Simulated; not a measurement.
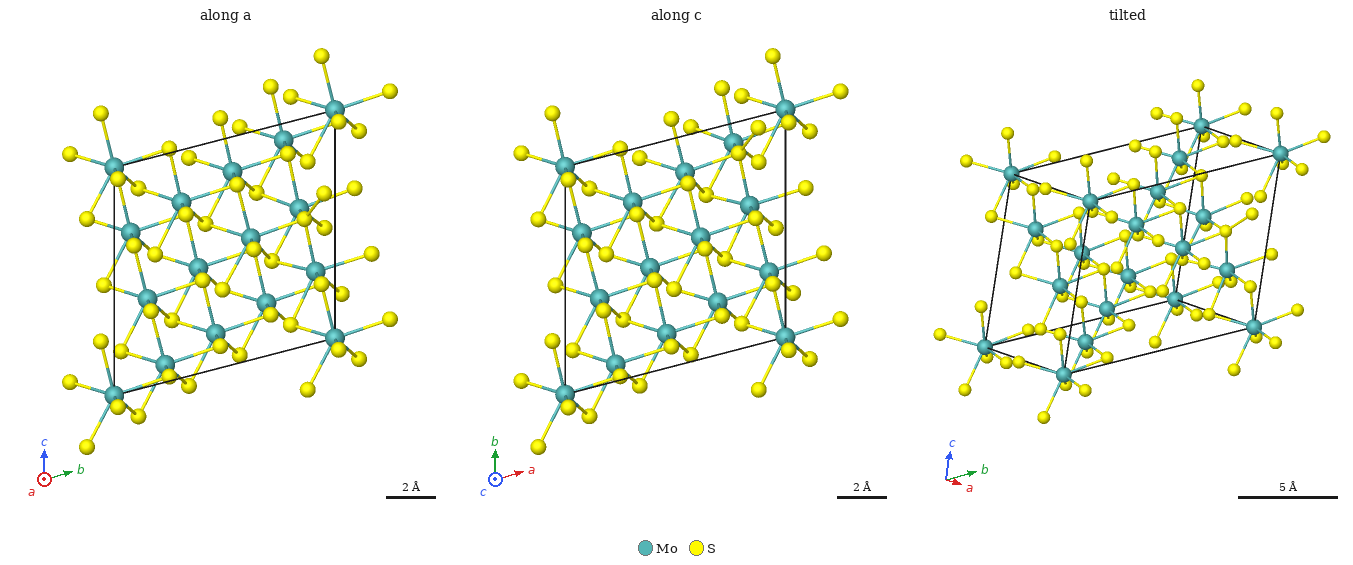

Ball-and-stick drawing of the structure, looking along the a axis, along the c axis and slightly off an axis. One simulation cell is framed, with atoms on its boundary repeated. Some atoms of the next cells are drawn as well. Cell: a = 9.965 Å, b = 9.965 Å, c = 9.965 Å, α = 70.38°, β = 70.38°, γ = 70.38°.

Give a description of the structure.

The solid is Mo₁₃S₂₇. It has 40 atoms to the cell (13 Mo, 27 S). Mo is linked to six S in a trigonal prismatic arrangement at about 2.4 Å. Some metal-metal contacts may not be counted. The contacts within bonding distance build Mo13S27 layers parallel to (111).

The structure comes from a structure listed in the Materials Project, repeated into a supercell with a point defect put in. The atoms were relaxed in a fixed cell with DFT PBE, scalar-relativistic, plane waves, PAW.

The PBE relaxation behind this (40 atoms in its input) needed 99 s of wall time on 4 threads of Intel Xeon 6975P-C (Granite Rapids), with a peak memory of 3.4 GiB. The host was shared, so the time is rough. The program was a development build.
